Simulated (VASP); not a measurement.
# Run report: SnO$_{2}$, geometry relaxation (part 2 of 3)

Continued. System: SnO$_{2}$ (P4₂/mnm, 6 atoms in the cell). Method: Kohn-Sham DFT of a periodic cell, PBE, VASP PAW PBE potentials, recommended, no spin polarisation (VASP 6.6.1); cutoff 600 eV, 6×6×8 k-mesh, Gaussian smearing of 0.03 eV. The structure derives from an entry of the Crystallography Open Database.

Geometry of the input (Å; fractional positions):
```
4.7380  0.0000  0.0000
0.0000  4.7380  0.0000
0.0000  0.0000  3.1865
Sn 0.0000  0.0000  0.0000
Sn 0.5000  0.5000  0.5000
O  0.3071  0.3071  0.0000
O  0.1929  0.8071  0.5000
O  0.6929  0.6929  0.0000
O  0.8071  0.1929  0.5000
```

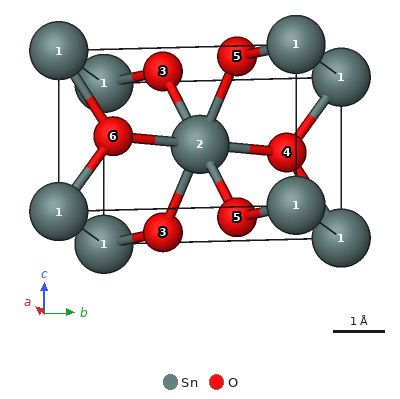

Figure 1. The starting structure (ball-and-stick view of the cell of the calculation, seen at an oblique angle; atoms are numbered from 1 in the order of the input).

Parts of OUTCAR, continued
```
   k-points           NKPTS =     50   k-points in BZ     NKDIM =     50   number of bands    NBANDS=     31
   number of dos      NEDOS =    301   number of ions     NIONS =      6
   total plane-waves  NPLWV =  44800
   dimension x,y,z NGX =    40 NGY =   40 NGZ =   28
   dimension x,y,z NGXF=    80 NGYF=   80 NGZF=   56
   ions per type =               2   4
   NGX,Y,Z   is equivalent  to a cutoff of  14.04, 14.04, 14.61 a.u.
   NGXF,Y,Z  is equivalent  to a cutoff of  28.07, 28.07, 29.22 a.u.
 SYSTEM =  unknown system
   PREC   = accura    normal or accurate (medium, high low for compatibility)
   ISTART =      0    job   : 0-new  1-cont  2-samecut
   ICHARG =      2    charge: 1-file 2-atom 10-const
   ISPIN  =      1    spin polarized calculation?
   LNONCOLLINEAR =      F non collinear calculations
   LSORBIT =      F    spin-orbit coupling
   LASPH  =      T    aspherical Exc in radial PAW
   ENCUT  =  600.0 eV  44.10 Ry    6.64 a.u.   9.46  9.46  6.36*2*pi/ulx,y,z
   NELM   =     80;   NELMIN=  2; NELMDL= -5     # of ELM steps
   EDIFF  = 0.1E-05   stopping-criterion for ELM
   LREAL  =      F    real-space projection
   EDIFFG = -.1E-01   stopping-criterion for IOM
   NSW    =     90    number of steps for IOM
   IBRION =      2    ionic relax: 0-MD 1-quasi-New 2-CG
   NFREE  =      1    steps in history (QN), initial steepest desc. (CG)
   ISIF   =      3    stress and relaxation
   ISYM   =      2    0-nonsym 1-usesym 2-fastsym
   POTIM  = 0.5000    time-step for ionic-motion
   TEBEG  =    0.0;   TEEND  =   0.0 temperature during run
   PSTRESS=    0.0 pullay stress
   NELECT =      52.0000    total number of electrons
   NUPDOWN=      -1.0000    fix difference up-down
   EMIN   =  10.00;   EMAX   =-10.00  energy-range for DOS
   EFERMI =   0.00;   METHOD = LEGACY
   ISMEAR =     0;   SIGMA  =   0.03  broadening in eV -4-tet -1-fermi 0-gaus
   EFERMI_NEDOS =   21; number of points for ismear=-14 and -15
   IALGO  =     38    algorithm
   IMIX   =      4    mixing-type and parameters
     AMIX     =   0.40;   BMIX     =  1.00
     AMIX_MAG =   1.60;   BMIX_MAG =  1.00
  volume/ion in A,a.u.               =      11.92        80.45
  Fermi-wavevector in a.u.,A,eV,Ry     =   1.472000  2.781677 29.480903  2.166785
  Thomas-Fermi vector in A             =   2.587068
   LORBIT       =      0    0 simple, 1 ext, 2 COOP (PROOUT), +10 PAW based schemes
   GGA     = PE    functional components
   LHFCALC =     F    Hartree Fock is set to
   AEXX    =    0.0000 exact exchange contribution
   IVDW    =     0    specifies the selected vdW correction
   LEPSILON=     F    determine dielectric tensor
   LRPA    =     F    only Hartree local field effects (RPA)
 conjugate gradient relaxation of ions
 non-spin polarized calculation
 Gauss-broadening in eV      SIGMA  =   0.03
  energy-cutoff  :      600.00
  volume of cell :       71.53
 maximum number of plane-waves:      2409
 NGX is ok and might be reduce to    40
   NGX = 19   NGY = 19   NGZ = 13

--------------------------------------- Ionic step        1  -------------------------------------------

 number of electron      52.0000000 magnetization

 Free energy of the ion-electron system (eV)
  ---------------------------------------------------
  ext. energy  EPLUGINS =         0.00000000
  ---------------------------------------------------
  free energy    TOTEN  =       -37.16963952 eV

  energy without entropy =      -37.16963952  energy(sigma->0) =      -37.16963952

------------------------ aborting loop because EDIFF is reached ----------------------------------------

  FORCE on cell =-STRESS in cart. coord.  units (eV):
  Direction    XX          YY          ZZ          XY          YZ          ZX
  --------------------------------------------------------------------------------------
  -------------------------------------------------------------------------------------
  Total        4.6951332      4.6951332      6.1573615      0.0000000      0.0000000      0.0000000
  in kB      105.1609414    105.1609414    137.9117282      0.0000000      0.0000000      0.0000000
  external PRESSURE =     116.0778703 kB  Pullay stress =       0.0000000 kB

 VOLUME and BASIS-vectors are now :
 -----------------------------------------------------------------------------
  energy-cutoff  :      600.00
  volume of cell :       71.53
      direct lattice vectors                 reciprocal lattice vectors
     4.738000000  0.000000000  0.000000000     0.211059519  0.000000000  0.000000000
     0.000000000  4.738000000  0.000000000     0.000000000  0.211059519  0.000000000
     0.000000000  0.000000000  3.186500000     0.000000000  0.000000000  0.313823945

 POSITION                                       TOTAL-FORCE (eV/Angst)
 -----------------------------------------------------------------------------------
      0.00000      0.00000      0.00000         0.000000     -0.000000     -0.000000
      2.36900      2.36900      1.59325         0.000000     -0.000000     -0.000000
      1.45504      1.45504      0.00000        -0.207558     -0.207558     -0.000000
      0.91396      3.82404      1.59325         0.207558     -0.207558     -0.000000
      3.28296      3.28296      0.00000         0.207558      0.207558      0.000000
      3.82404      0.91396      1.59325        -0.207558      0.207558      0.000000
 -----------------------------------------------------------------------------------
    total drift:                               -0.000000     -0.000000      0.000000

  FREE ENERGIE OF THE ION-ELECTRON SYSTEM (eV)
  ---------------------------------------------------
  free  energy   TOTEN  =       -37.1696395170 eV

  energy  without entropy=      -37.1696395170  energy(sigma->0) =      -37.16963952

--------------------------------------- Ionic step        2  -------------------------------------------

 number of electron      52.0000017 magnetization

------------------------ aborting loop because EDIFF is reached ----------------------------------------

  FORCE on cell =-STRESS in cart. coord.  units (eV):
  Direction    XX          YY          ZZ          XY          YZ          ZX
  --------------------------------------------------------------------------------------
  -------------------------------------------------------------------------------------
  Total       -4.4623953     -4.4623953     -6.9992665     -0.0000000      0.0000000      0.0000000
  in kB      -88.4306046    -88.4306046   -138.7033916     -0.0000000      0.0000000      0.0000000
  external PRESSURE =    -105.1882003 kB  Pullay stress =       0.0000000 kB

 VOLUME and BASIS-vectors are now :
 -----------------------------------------------------------------------------
  energy-cutoff  :      600.00
  volume of cell :       80.85
      direct lattice vectors                 reciprocal lattice vectors
     4.916863991  0.000000000  0.000000000     0.203381668  0.000000000  0.000000000
     0.000000000  4.916863991  0.000000000    -0.000000000  0.203381668  0.000000000
     0.000000000  0.000000000  3.344256956     0.000000000  0.000000000  0.299020085

 POSITION                                       TOTAL-FORCE (eV/Angst)
 -----------------------------------------------------------------------------------
      0.00000      4.91686      3.34426        -0.000000      0.000000     -0.000000
      2.45843      2.45843      1.67213        -0.000000      0.000000     -0.000000
      1.49958      1.49958      3.34426         0.254919      0.254919     -0.000000
      0.95885      3.95801      1.67213        -0.254919      0.254919     -0.000000
      3.41729      3.41729      0.00000        -0.254919     -0.254919      0.000000
      3.95801      0.95885      1.67213         0.254919     -0.254919      0.000000
 -----------------------------------------------------------------------------------
    total drift:                               -0.000000      0.000000     -0.000000

  FREE ENERGIE OF THE ION-ELECTRON SYSTEM (eV)
  ---------------------------------------------------
  free  energy   TOTEN  =       -37.1059967007 eV

  energy  without entropy=      -37.1059882673  energy(sigma->0) =      -37.10599248

--------------------------------------- Ionic step        3  -------------------------------------------

 number of electron      52.0000002 magnetization

------------------------ aborting loop because EDIFF is reached ----------------------------------------

  FORCE on cell =-STRESS in cart. coord.  units (eV):
  Direction    XX          YY          ZZ          XY          YZ          ZX
  --------------------------------------------------------------------------------------
  -------------------------------------------------------------------------------------
  Total        0.2114158      0.2114158     -0.4280684     -0.0000000      0.0000000      0.0000000
  in kB        4.4859054      4.4859054     -9.0829270     -0.0000000      0.0000000      0.0000000
  external PRESSURE =      -0.0370388 kB  Pullay stress =       0.0000000 kB

 VOLUME and BASIS-vectors are now :
 -----------------------------------------------------------------------------
  energy-cutoff  :      600.00
  volume of cell :       75.51
      direct lattice vectors                 reciprocal lattice vectors
     4.816116009  0.000000000  0.000000000     0.207636194  0.000000000  0.000000000
     0.000000000  4.816116009  0.000000000    -0.000000000  0.207636194  0.000000000
     0.000000000  0.000000000  3.255397847     0.000000000  0.000000000  0.307182116

 POSITION                                       TOTAL-FORCE (eV/Angst)
 -----------------------------------------------------------------------------------
      0.00000      0.00000      0.00000        -0.000000     -0.000000     -0.000000
      2.40806      2.40806      1.62770        -0.000000     -0.000000     -0.000000
      1.47438      1.47438      0.00000         0.045144      0.045144      0.000000
      0.93368      3.88243      1.62770        -0.045144      0.045144      0.000000
      3.34174      3.34174      0.00000        -0.045144     -0.045144     -0.000000
      3.88243      0.93368      1.62770         0.045144     -0.045144     -0.000000
 -----------------------------------------------------------------------------------
    total drift:                                0.000000     -0.000000     -0.000000

  FREE ENERGIE OF THE ION-ELECTRON SYSTEM (eV)
  ---------------------------------------------------
  free  energy   TOTEN  =       -37.3099606652 eV

  energy  without entropy=      -37.3099606652  energy(sigma->0) =      -37.30996067

--------------------------------------- Ionic step        4  -------------------------------------------

 number of electron      52.0000002 magnetization

------------------------ aborting loop because EDIFF is reached ----------------------------------------

  FORCE on cell =-STRESS in cart. coord.  units (eV):
  Direction    XX          YY          ZZ          XY          YZ          ZX
  --------------------------------------------------------------------------------------
  -------------------------------------------------------------------------------------
  Total        0.3007455      0.3007455     -0.3028563     -0.0000000      0.0000000      0.0000000
  in kB        6.3881850      6.3881850     -6.4330206     -0.0000000      0.0000000      0.0000000
  external PRESSURE =       2.1144498 kB  Pullay stress =       0.0000000 kB

 VOLUME and BASIS-vectors are now :
 -----------------------------------------------------------------------------
  energy-cutoff  :      600.00
  volume of cell :       75.43
      direct lattice vectors                 reciprocal lattice vectors
     4.814553688  0.000000000  0.000000000     0.207703572  0.000000000  0.000000000
     0.000000000  4.814553688  0.000000000    -0.000000000  0.207703572  0.000000000
     0.000000000  0.000000000  3.254019889     0.000000000  0.000000000  0.307312197

 POSITION                                       TOTAL-FORCE (eV/Angst)
 -----------------------------------------------------------------------------------
      0.00000      0.00000      0.00000         0.000000     -0.000000      0.000000
      2.40728      2.40728      1.62701         0.000000     -0.000000      0.000000
      1.47398      1.47398      0.00000         0.040912      0.040912      0.000000
      0.93329      3.88126      1.62701        -0.040912      0.040912      0.000000
      3.34057      3.34057      0.00000        -0.040912     -0.040912      0.000000
      3.88126      0.93329      1.62701         0.040912     -0.040912      0.000000
 -----------------------------------------------------------------------------------
    total drift:                               -0.000000      0.000000     -0.000000

  FREE ENERGIE OF THE ION-ELECTRON SYSTEM (eV)
  ---------------------------------------------------
  free  energy   TOTEN  =       -37.3099752729 eV

  energy  without entropy=      -37.3099752729  energy(sigma->0) =      -37.30997527

--------------------------------------- Ionic step        5  -------------------------------------------

 number of electron      52.0000001 magnetization

------------------------ aborting loop because EDIFF is reached ----------------------------------------

  FORCE on cell =-STRESS in cart. coord.  units (eV):
  Direction    XX          YY          ZZ          XY          YZ          ZX
  --------------------------------------------------------------------------------------
  -------------------------------------------------------------------------------------
  Total        0.1176167      0.1176167     -0.0996390      0.0000000      0.0000000      0.0000000
  in kB        2.4936790      2.4936790     -2.1125204      0.0000000      0.0000000      0.0000000
  external PRESSURE =       0.9582792 kB  Pullay stress =       0.0000000 kB

 VOLUME and BASIS-vectors are now :
 -----------------------------------------------------------------------------
  energy-cutoff  :      600.00
  volume of cell :       75.57
      direct lattice vectors                 reciprocal lattice vectors
     4.824483531 -0.000000000  0.000000000     0.207276073  0.000000000  0.000000000
    -0.000000000  4.824483531  0.000000000     0.000000000  0.207276073  0.000000000
     0.000000000  0.000000000  3.246665268     0.000000000  0.000000000  0.308008346

 POSITION                                       TOTAL-FORCE (eV/Angst)
 -----------------------------------------------------------------------------------
     -0.00000      4.82448      0.00000         0.000000     -0.000000     -0.000000
      2.41224      2.41224      1.62333         0.000000     -0.000000     -0.000000
      1.47880      1.47880      0.00000         0.002259      0.002259      0.000000
      0.93344      3.89104      1.62333        -0.002259      0.002259      0.000000
      3.34569      3.34569      0.00000        -0.002259     -0.002259     -0.000000
      3.89104      0.93344      1.62333         0.002259     -0.002259     -0.000000
 -----------------------------------------------------------------------------------
    total drift:                                0.000000     -0.000000     -0.000000

  FREE ENERGIE OF THE ION-ELECTRON SYSTEM (eV)
  ---------------------------------------------------
  free  energy   TOTEN  =       -37.3116017240 eV

  energy  without entropy=      -37.3116017240  energy(sigma->0) =      -37.31160172
```

Cost: the PBE cell relaxation behind this (6 atoms in its input) took 3.6 min (wall time) on 2 MPI ranks of Intel Xeon Platinum 8488C (Sapphire Rapids). The command was `mpirun -np 2 vasp_std > vasp.out`. The host was shared with other jobs, which can slow a run.
